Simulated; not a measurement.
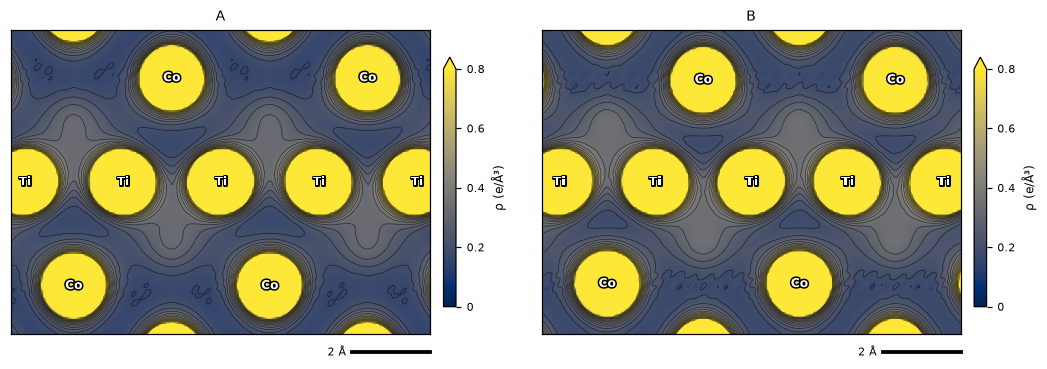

Ti₂Co. The valence electron density of two cells that differ in size, on the (101̄) plane of each (indices in the axes of the calculation cell), at one length scale and on one colour scale: A has 15.0 Å³ an atom and B 14.2.

Space group Fd-3m; spin-polarised.

Level of theory: DFT PBEsol, scalar-relativistic, plane waves, PAW.

Core electrons are frozen (PAW), and the valence fields are smoothed inside the atomic spheres.

The larger cell:

```yaml
crystal:
  lattice:
    - [0.00000, 3.55795, 3.55795]
    - [3.55795, 0.00000, 3.55795]
    - [3.55795, 3.55795, 0.00000]
  atoms:
    - { symbol: Ti, position: [0.62500, 0.62500, 0.62500] }
    - { symbol: Ti, position: [0.12500, 0.62500, 0.62500] }
    - { symbol: Ti, position: [0.62500, 0.62500, 0.12500] }
    - { symbol: Ti, position: [0.62500, 0.12500, 0.62500] }
    - { symbol: Co, position: [0.00000, 0.00000, 0.00000] }
    - { symbol: Co, position: [0.25000, 0.25000, 0.25000] }
```

The smaller cell: a = 4.935 Å, b = 4.935 Å, c = 4.935 Å, α = 60.00°, β = 60.00°, γ = 60.00°.

Question: What changes from the larger cell to the smaller?

Answer: From the larger cell to the smaller, the shortest Ti–Co contact goes from 2.95 to 2.89 Å, and the density at its midpoint from 0.19 to 0.21 e/Å³; Ti–Ti goes from 2.52 to 2.47 Å, and the density at its midpoint from 0.32 to 0.34 e/Å³; the pressure goes from −6 to 0.0 GPa; the largest moment (Co) goes from 1.2 to 1.0 μB.

Cost: of two timed runs behind this (inputs of 6 atoms), the shorter needed 25 s of wall time and the longer 63 s, on one thread of Intel Xeon 6975P-C (Granite Rapids). Of these: PBEsol single point, 25 s. Launch command: `dft run input.yaml --threads 1 --pin off --max-ram 2560MiB --backend cpu --events-out ev --progress --plain --runs-dir out`. The hosts were shared, and the program was a development build.
